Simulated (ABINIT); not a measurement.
# Geometry relaxation, with input and output: SbAs (part 4 of 4)

Continued. System: SbAs (2 atoms in the cell). Method: Kohn-Sham DFT of a periodic cell, PBEsol, JTH PAW PBE v2.0 sp, no spin polarisation (ABINIT 10.8.3); cutoff 408.17 eV, 6×6×6 k-mesh, fermi-dirac of 0.05 eV. The structure derives from a Materials Project entry.

Geometry of the input (Å; fractional positions):
```
2.0327  1.1736  3.7166
-2.0327  1.1736  3.7166
0.0000  -2.3472  3.7166
Sb 0.7709  0.7709  0.7709
As 0.2291  0.2291  0.2291
```

**The program's output, continued**
```
--------------------------------------------------------------------------------

---SELF-CONSISTENT-FIELD CONVERGENCE--------------------------------------------

--- !BeginCycle
iteration_state: {dtset: 1, itime: 10, icycle: 1, }
solver: {iscf: 17, nstep: 80, nline: 4, wfoptalg: 10, }
tolerances: {tolvrs: 1.00E-10, }
...

     iter   Etot(hartree)      deltaE(h)  residm     nres2
 ETOT  1  -12.115691883480    -1.212E+01 8.429E-01 1.634E-04
 ETOT  2  -12.115691512519     3.710E-07 1.656E-03 2.111E-05
 ETOT  3  -12.115691441432     7.109E-08 5.732E-04 4.579E-07
 ETOT  4  -12.115691443137    -1.705E-09 2.880E-07 1.255E-07
 ETOT  5  -12.115691443178    -4.032E-11 2.051E-08 7.494E-09
 ETOT  6  -12.115691443146     3.196E-11 5.041E-09 5.733E-10
 ETOT  7  -12.115691443146    -6.750E-13 1.721E-09 2.383E-11

 At SCF step    7       nres2   =  2.38E-11 < tolvrs=  1.00E-10 =>converged.

 Cartesian components of stress tensor (hartree/bohr^3)
  sigma(1 1)=  6.42917818E-07  sigma(3 2)= -9.10434040E-14
  sigma(2 2)=  6.42918249E-07  sigma(3 1)=  0.00000000E+00
  sigma(3 3)=  8.87446688E-08  sigma(2 1)=  0.00000000E+00

--- !ResultsGS
iteration_state: {dtset: 1, itime: 10, icycle: 1, }
comment   : Summary of ground state results
lattice_vectors:
- [  3.8332956,   2.2131542,   6.6987493, ]
- [ -3.8332956,   2.2131542,   6.6987493, ]
- [  0.0000000,  -4.4263085,   6.6987493, ]
lattice_lengths: [   8.02904,    8.02904,    8.02904, ]
lattice_angles: [ 57.035,  57.035,  57.035, ] # degrees, (23, 13, 12)
lattice_volume:   3.4098005E+02
convergence: {deltae: -6.750E-13, res2:  2.383E-11, residm:  1.721E-09, diffor: null, }
etotal    :  -1.21156914E+01
entropy   :   0.00000000E+00
fermie    :  -3.86358010E-01
cartesian_stress_tensor: # hartree/bohr^3
- [  6.42917818E-07,   0.00000000E+00,   0.00000000E+00, ]
- [  0.00000000E+00,   6.42918249E-07,  -9.10434040E-14, ]
- [  0.00000000E+00,  -9.10434040E-14,   8.87446688E-08, ]
pressure_GPa:  -1.3481E-02
xred      :
- [  7.6727E-01,   7.6727E-01,   7.6727E-01, Sb]
- [  2.3273E-01,   2.3273E-01,   2.3273E-01, As]
cartesian_forces: # hartree/bohr
- [ -1.49944364E-21,  -2.69191791E-21,   3.81240747E-05, ]
- [  1.49944364E-21,   2.69191791E-21,  -3.81240747E-05, ]
force_length_stats: {min:   3.81240747E-05, max:   3.81240747E-05, mean:   3.81240747E-05, }
...

 Integrated electronic density in atomic spheres:
 ------------------------------------------------
 Atom  Sphere_radius  Integrated_density
    1        2.30676          2.25443393
    2        2.10392          2.62256225

---OUTPUT-----------------------------------------------------------------------

 Cartesian coordinates (xcart) [bohr]
  1.75143842110997E-16  7.31820303173818E-11  1.54192332072211E+01
 -2.44337327590752E-16  2.21953921893402E-11  4.67705478882592E+00
 Reduced coordinates (xred)
  7.67269261304403E-01  7.67269261304403E-01  7.67269261304403E-01
  2.32732738695598E-01  2.32732738695598E-01  2.32732738695599E-01
 Cartesian forces (fcart) [Ha/bohr]; max,rms= 3.81241E-05 2.20109E-05 (free atoms)
 -1.49944364259344E-21 -2.69191791116577E-21  3.81240747010888E-05
  1.49944364259344E-21  2.69191791116577E-21 -3.81240747010888E-05
 Gradient of E wrt nuclear positions in reduced coordinates (gred)
 -2.55383617491395E-04 -2.55383617491395E-04 -2.55383617491395E-04
  2.55383617491395E-04  2.55383617491395E-04  2.55383617491395E-04
 Scale of Primitive Cell (acell) [bohr]
  8.02903784174370E+00  8.02903784174370E+00  8.02903784169686E+00
 Real space primitive translations (rprimd) [bohr]
  3.83329560338697E+00  2.21315424850582E+00  6.69874926785046E+00
 -3.83329560338697E+00  2.21315424850582E+00  6.69874926785046E+00
  0.00000000000000E+00 -4.42630849691626E+00  6.69874926785046E+00
 Unitary Cell Volume (ucvol) [Bohr^3]=  3.40980048075478E+02
 Angles (23,13,12)= [degrees]
  5.70352418537640E+01  5.70352418537640E+01  5.70352418541068E+01
 Lengths [Bohr]
  8.02903784174370E+00  8.02903784174370E+00  8.02903784169686E+00
 Stress tensor in cartesian coordinates (strten) [Ha/bohr^3]
  6.42917818281796E-07  0.00000000000000E+00  0.00000000000000E+00
  0.00000000000000E+00  6.42918249131597E-07 -9.10434040475494E-14
  0.00000000000000E+00 -9.10434040475494E-14  8.87446687594662E-08
 Total energy (etotal) [Ha]= -1.21156914431462E+01

 Difference of energy with previous step (new-old):
           Absolute (Ha)=-9.29202E-07
           Relative     =-7.66941E-08

--- Iteration: (11/50) Internal Cycle: (1/1)
--------------------------------------------------------------------------------

---SELF-CONSISTENT-FIELD CONVERGENCE--------------------------------------------

--- !BeginCycle
iteration_state: {dtset: 1, itime: 11, icycle: 1, }
solver: {iscf: 17, nstep: 80, nline: 4, wfoptalg: 10, }
tolerances: {tolvrs: 1.00E-10, }
...

     iter   Etot(hartree)      deltaE(h)  residm     nres2
 ETOT  1  -12.115691511451    -1.212E+01 9.490E-07 8.415E-06
 ETOT  2  -12.115691484921     2.653E-08 8.317E-09 1.165E-06
 ETOT  3  -12.115691480318     4.604E-09 1.238E-09 6.433E-08
 ETOT  4  -12.115691480297     2.072E-11 4.629E-10 8.462E-09
 ETOT  5  -12.115691480308    -1.086E-11 2.061E-10 2.909E-10
 ETOT  6  -12.115691480307     5.294E-13 9.212E-11 5.098E-11

 At SCF step    6       nres2   =  5.10E-11 < tolvrs=  1.00E-10 =>converged.

 Cartesian components of stress tensor (hartree/bohr^3)
  sigma(1 1)=  5.80310939E-08  sigma(3 2)= -9.10616242E-14
  sigma(2 2)=  5.80315248E-08  sigma(3 1)=  0.00000000E+00
  sigma(3 3)= -3.75876766E-08  sigma(2 1)=  0.00000000E+00

--- !ResultsGS
iteration_state: {dtset: 1, itime: 11, icycle: 1, }
comment   : Summary of ground state results
lattice_vectors:
- [  3.8328749,   2.2129113,   6.6997601, ]
- [ -3.8328749,   2.2129113,   6.6997601, ]
- [  0.0000000,  -4.4258227,   6.6997601, ]
lattice_lengths: [   8.02961,    8.02961,    8.02961, ]
lattice_angles: [ 57.024,  57.024,  57.024, ] # degrees, (23, 13, 12)
lattice_volume:   3.4095665E+02
convergence: {deltae:  5.294E-13, res2:  5.098E-11, residm:  9.212E-11, diffor: null, }
etotal    :  -1.21156915E+01
entropy   :   0.00000000E+00
fermie    :  -3.86345695E-01
cartesian_stress_tensor: # hartree/bohr^3
- [  5.80310939E-08,   0.00000000E+00,   0.00000000E+00, ]
- [  0.00000000E+00,   5.80315248E-08,  -9.10616242E-14, ]
- [  0.00000000E+00,  -9.10616242E-14,  -3.75876766E-08, ]
pressure_GPa:  -7.6960E-04
xred      :
- [  7.6729E-01,   7.6729E-01,   7.6729E-01, Sb]
- [  2.3272E-01,   2.3272E-01,   2.3272E-01, As]
cartesian_forces: # hartree/bohr
- [ -5.03218167E-23,   4.38920056E-22,  -1.79168612E-07, ]
- [  5.03218167E-23,  -4.38920056E-22,   1.79168612E-07, ]
force_length_stats: {min:   1.79168612E-07, max:   1.79168612E-07, mean:   1.79168612E-07, }
...

 Integrated electronic density in atomic spheres:
 ------------------------------------------------
 Atom  Sphere_radius  Integrated_density
    1        2.30676          2.25440885
    2        2.10392          2.62458634

---OUTPUT-----------------------------------------------------------------------

 Cartesian coordinates (xcart) [bohr]
  4.22344679971126E-16  7.31947753707470E-11  1.54218835185239E+01
 -2.88733401789373E-16  2.21970497765767E-11  4.67743704937528E+00
 Reduced coordinates (xred)
  7.67285357243440E-01  7.67285357243440E-01  7.67285357243440E-01
  2.32716642756561E-01  2.32716642756561E-01  2.32716642756561E-01
 Cartesian forces (fcart) [Ha/bohr]; max,rms= 1.79169E-07 1.03443E-07 (free atoms)
 -5.03218166627878E-23  4.38920055791873E-22 -1.79168611504931E-07
  5.03218166627878E-23 -4.38920055791873E-22  1.79168611504932E-07
 Gradient of E wrt nuclear positions in reduced coordinates (gred)
  1.20038671867423E-06  1.20038671867423E-06  1.20038671867423E-06
 -1.20038671867423E-06 -1.20038671867423E-06 -1.20038671867423E-06
 Scale of Primitive Cell (acell) [bohr]
  8.02961345626967E+00  8.02961345626967E+00  8.02961345622284E+00
 Real space primitive translations (rprimd) [bohr]
  3.83287488869228E+00  2.21291134876360E+00  6.69976012311279E+00
 -3.83287488869228E+00  2.21291134876359E+00  6.69976012311279E+00
  0.00000000000000E+00 -4.42582269743180E+00  6.69976012311279E+00
 Unitary Cell Volume (ucvol) [Bohr^3]=  3.40956648501691E+02
 Angles (23,13,12)= [degrees]
  5.70239455562323E+01  5.70239455562323E+01  5.70239455565750E+01
 Lengths [Bohr]
  8.02961345626967E+00  8.02961345626967E+00  8.02961345622283E+00
 Stress tensor in cartesian coordinates (strten) [Ha/bohr^3]
  5.80310939475581E-08  0.00000000000000E+00  0.00000000000000E+00
  0.00000000000000E+00  5.80315248494001E-08 -9.10616241823725E-14
  0.00000000000000E+00 -9.10616241823725E-14 -3.75876765545957E-08
 Total energy (etotal) [Ha]= -1.21156914803074E+01

 Difference of energy with previous step (new-old):
           Absolute (Ha)=-3.71612E-08
           Relative     =-3.06720E-09

 At Broyd/MD step  11, gradients are converged :
  max grad (force/stress) = 5.8032E-06 < tolmxf= 2.0000E-05 ha/bohr (free atoms)

================================================================================

 ----iterations are completed or convergence reached----

 Mean square residual over all n,k,spin=   53.760E-14; max=  92.117E-12
 reduced coordinates (array xred) for    2 atoms
       0.767285357243      0.767285357243      0.767285357243
       0.232716642757      0.232716642757      0.232716642757
 rms dE/dt=  4.6172E-05; max dE/dt=  4.7357E-05; dE/dt below (all hartree)
    1       0.000047356966      0.000047356966      0.000047356966
    2       0.000044956193      0.000044956193      0.000044956193

 cartesian coordinates (angstrom) at end:
    1      0.00000000000000     0.00000000003873     8.16090930166695
    2     -0.00000000000000     0.00000000001175     2.47519309028357

 cartesian forces (hartree/bohr) at end:
    1     -0.00000000000000     0.00000000000000    -0.00000017916861
    2      0.00000000000000    -0.00000000000000     0.00000017916861
 frms,max,avg= 1.0344305E-07 1.7916861E-07   0.000E+00  0.000E+00 -6.889E-06 h/b

 cartesian forces (eV/Angstrom) at end:
    1     -0.00000000000000     0.00000000000000    -0.00000921322044
    2      0.00000000000000    -0.00000000000000     0.00000921322044
 frms,max,avg= 5.3192553E-06 9.2132204E-06   0.000E+00  0.000E+00 -3.543E-04 e/A
 length scales=  8.029613456270  8.029613456270  8.029613456223 bohr
              =  4.249088450535  4.249088450535  4.249088450511 angstroms
 Fermi (or HOMO) energy (hartree) =  -0.38635   Average Vxc (hartree)=  -0.37432
 Eigenvalues (hartree) for nkpt=  32  k points:
 kpt#   1, nband=  9, wtk=  0.00463, kpt=  0.0000  0.0000  0.0000 (reduced coord)
  -0.89684   -0.57974   -0.46601   -0.45631   -0.45631   -0.30025   -0.27113   -0.27113
  -0.16869
      occupation numbers for kpt#   1
   2.00000    2.00000    2.00000    2.00000    2.00000    0.00000    0.00000    0.00000
   0.00000
 prteigrs : prtvol=0 or 1, do not print more k-points.

--- !EnergyTerms
iteration_state     : {dtset: 1, itime: 11, icycle: 1, }
comment             : Components of total free energy in Hartree
kinetic             :  3.87068663355999E+00
hartree             :  5.75940786057923E-01
xc                  : -1.03175824774178E+01
Ewald energy        : -1.27118725009528E+01
psp_core            :  6.54156070559961E+00
local_psp           : -1.56161172443767E+00
PAW spherical_terms :  1.48726145076173E+00
internal            : -1.21156171268290E+01
'-kT*entropy'       : -7.74122512650762E-05
total_energy        : -1.21156945390803E+01
total_energy_eV     : -3.29684843741236E+02
...

--- !EnergyTermsDC
iteration_state     : {dtset: 1, itime: 11, icycle: 1, }
comment             : '"Double-counting" decomposition of free energy'
band_energy         : -6.06018494645419E+00
Ewald energy        : -1.27118725009528E+01
psp_core            :  6.54156070559961E+00
xc_dc               : -5.88308394340779E+00
PAW spherical_terms :  5.99796661715899E+00
internal            : -1.21156140680562E+01
'-kT*entropy'       : -7.74122512650762E-05
total_energy_dc     : -1.21156914803074E+01
total_energy_dc_eV  : -3.29684760507787E+02
...

--- !EnergyTermsWithPAWCore
iteration_state     : {dtset: 1, itime: 11, icycle: 1, }
comment             : 'Components of total free energy, including PAW core contributions'
Total energy        : -8.73820307032261E+03
Total energy DC     : -8.73820306726384E+03
Total energy (eV)   : -2.37778618842366E+05
Total energy DC (eV): -2.37778618759132E+05
...

 rms coord change=  3.6162E-03   atom, delta coord (reduced):
     1       -0.003616232757     -0.003616232757     -0.003616232757
     2        0.003616232757      0.003616232757      0.003616232757

 Cartesian components of stress tensor (hartree/bohr^3)
  sigma(1 1)=  5.80310939E-08  sigma(3 2)= -9.10616242E-14
  sigma(2 2)=  5.80315248E-08  sigma(3 1)=  0.00000000E+00
  sigma(3 3)= -3.75876766E-08  sigma(2 1)=  0.00000000E+00

-Cartesian components of stress tensor (GPa)         [Pressure= -7.6960E-04 GPa]
- sigma(1 1)=  1.70733373E-03  sigma(3 2)= -2.67912548E-09
- sigma(2 2)=  1.70734641E-03  sigma(3 1)=  0.00000000E+00
- sigma(3 3)= -1.10586762E-03  sigma(2 1)=  0.00000000E+00

== END DATASET(S) ==============================================================
================================================================================

 -outvars: echo values of variables after computation  --------
            acell      8.0296134563E+00  8.0296134563E+00  8.0296134562E+00 Bohr
           etotal     -1.2115691480E+01
            fcart     -5.0321816663E-23  4.3892005579E-22 -1.7916861150E-07
                       5.0321816663E-23 -4.3892005579E-22  1.7916861150E-07
            rprim      4.7734239133E-01  2.7559375813E-01  8.3438140075E-01
                      -4.7734239133E-01  2.7559375813E-01  8.3438140075E-01
                       0.0000000000E+00 -5.5118751626E-01  8.3438140075E-01
           strten      5.8031093948E-08  5.8031524849E-08 -3.7587676555E-08
                      -9.1061624182E-14  0.0000000000E+00  0.0000000000E+00
           xangst      2.2349517964E-16  3.8733007057E-11  8.1609093017E+00
                      -1.5279113615E-16  1.1746172883E-11  2.4751930903E+00
             xred      7.6728535724E-01  7.6728535724E-01  7.6728535724E-01
                       2.3271664276E-01  2.3271664276E-01  2.3271664276E-01
 Calculation completed.
```

**Trajectory as extended XYZ (Å, eV, eV/Å), 11 frames, from step=0 to step=10**
```
2
Lattice="2.0327 1.1736 3.7166 -2.0327 1.1736 3.7166 0.0000 -2.3472 3.7166" Properties=species:S:1:pos:R:3:forces:R:3 step=0 energy=-329.66088
Sb    0.0000    0.0000    8.5954    0.0000   0.0000  -0.1122
As    0.0000    0.0000    2.5544    0.0000   0.0000   0.1122
2
Lattice="2.0302 1.1721 3.7082 -2.0302 1.1721 3.7082 0.0000 -2.3443 3.7082" Properties=species:S:1:pos:R:3:forces:R:3 step=1 energy=-329.66359
Sb    0.0000    0.0000    8.5748    0.0000   0.0000  -0.1281
As    0.0000    0.0000    2.5498    0.0000   0.0000   0.1281
2
Lattice="2.0111 1.1611 3.6355 -2.0111 1.1611 3.6355 0.0000 -2.3223 3.6355" Properties=species:S:1:pos:R:3:forces:R:3 step=2 energy=-329.67482
Sb    0.0000    0.0000    8.3947    0.0000   0.0000  -0.2268
As    0.0000    0.0000    2.5119    0.0000   0.0000   0.2268
2
Lattice="2.0117 1.1615 3.6287 -2.0117 1.1615 3.6287 0.0000 -2.3229 3.6287" Properties=species:S:1:pos:R:3:forces:R:3 step=3 energy=-329.67645
Sb    0.0000    0.0000    8.3760    0.0000   0.0000  -0.1979
As    0.0000    0.0000    2.5103    0.0000   0.0000   0.1979
2
Lattice="2.0189 1.1656 3.5738 -2.0189 1.1656 3.5738 0.0000 -2.3312 3.5738" Properties=species:S:1:pos:R:3:forces:R:3 step=4 energy=-329.68363
Sb    0.0000    0.0000    8.2247    0.0000   0.0000   0.0339
As    0.0000    0.0000    2.4968    0.0000   0.0000  -0.0339
2
Lattice="2.0207 1.1667 3.5693 -2.0207 1.1667 3.5693 0.0000 -2.3333 3.5693" Properties=species:S:1:pos:R:3:forces:R:3 step=5 energy=-329.68386
Sb    0.0000    0.0000    8.2129    0.0000   0.0000   0.0500
As    0.0000    0.0000    2.4951    0.0000   0.0000  -0.0500
2
Lattice="2.0240 1.1686 3.5593 -2.0240 1.1686 3.5593 0.0000 -2.3371 3.5593" Properties=species:S:1:pos:R:3:forces:R:3 step=6 energy=-329.68424
Sb    0.0000    0.0000    8.1885    0.0000   0.0000   0.0590
As    0.0000    0.0000    2.4893    0.0000   0.0000  -0.0590
2
Lattice="2.0272 1.1704 3.5495 -2.0272 1.1704 3.5495 0.0000 -2.3408 3.5495" Properties=species:S:1:pos:R:3:forces:R:3 step=7 energy=-329.68456
Sb    0.0000    0.0000    8.1668    0.0000   0.0000   0.0451
As    0.0000    0.0000    2.4817    0.0000   0.0000  -0.0451
2
Lattice="2.0287 1.1713 3.5446 -2.0287 1.1713 3.5446 0.0000 -2.3426 3.5446" Properties=species:S:1:pos:R:3:forces:R:3 step=8 energy=-329.68473
Sb    0.0000    0.0000    8.1578    0.0000   0.0000   0.0168
As    0.0000    0.0000    2.4761    0.0000   0.0000  -0.0168
2
Lattice="2.0285 1.1712 3.5448 -2.0285 1.1712 3.5448 0.0000 -2.3423 3.5448" Properties=species:S:1:pos:R:3:forces:R:3 step=9 energy=-329.68476
Sb    0.0000    0.0000    8.1595    0.0000   0.0000   0.0020
As    0.0000    0.0000    2.4750    0.0000   0.0000  -0.0020
2
Lattice="2.0283 1.1710 3.5454 -2.0283 1.1710 3.5454 0.0000 -2.3420 3.5454" Properties=species:S:1:pos:R:3:forces:R:3 step=10 energy=-329.68476
Sb    0.0000    0.0000    8.1609    0.0000   0.0000   0.0000
As    0.0000    0.0000    2.4752    0.0000   0.0000   0.0000
```

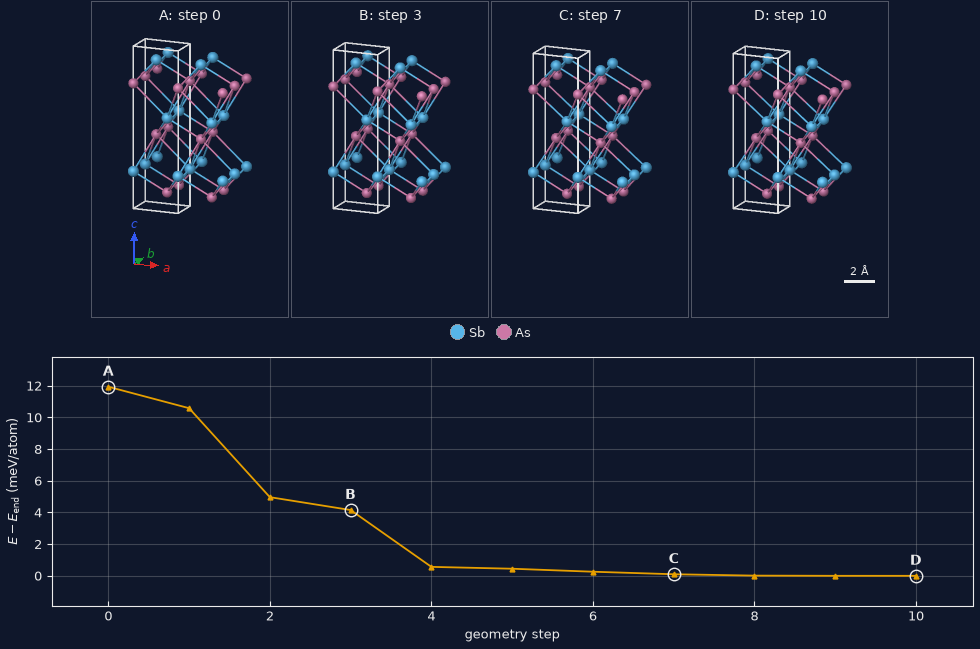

*Frames of the relaxation (ball-and-stick view of the cell 3 times as large as that of the calculation, set on its symmetry axes, repeated 2 × 2 × 1, seen slightly off an axis) above the curves, on which the letters mark them (steps are counted from 0).*

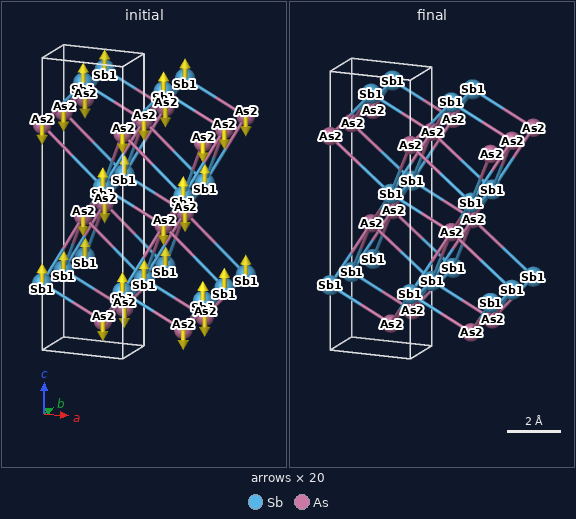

*Before (left) and after (right) the relaxation, at one scale (ball-and-stick view of the cell 3 times as large as that of the calculation, set on its symmetry axes, repeated 2 × 2 × 1, seen slightly off an axis). The yellow arrows give the displacements (without the part carried along by the change of the cell), magnified 20 times.*

The largest moves relative to the cell, 0.038 Å, are those of Sb1 and As2. Largest moves by element: Sb 0.038 Å, As 0.038 Å. The volume changes by −5.0 %, with a = b 4.065 → 4.057 Å (−0.2 %), c 11.150 → 10.636 Å (−4.6 %). Among the contacts that change: Sb1–As2 3.303 → 3.173 Å. Among the angles that change: Sb1–As2–Sb1 76.0° → 79.5°, As2–Sb1–As2 76.0° → 79.5°, Sb1–As2–Sb1 166.0° → 168.5°. The space group stays R3m (No. 160). Over 10 geometry steps the energy falls by 11.9 meV per atom. Largest force component: 0.11 eV/Å at the start, under 0.0001 eV/Å at the end. (Atoms are counted from 1 in the order of the input.)

Run time: a run of the PBEsol cell relaxation behind this (2 atoms in its input) needed 2 min (wall time) on 4 MPI ranks of AMD EPYC 7571. Launch command: `mpirun --bind-to none -np 4 abinit run.abi > log 2>&1`. The host was shared with other jobs.
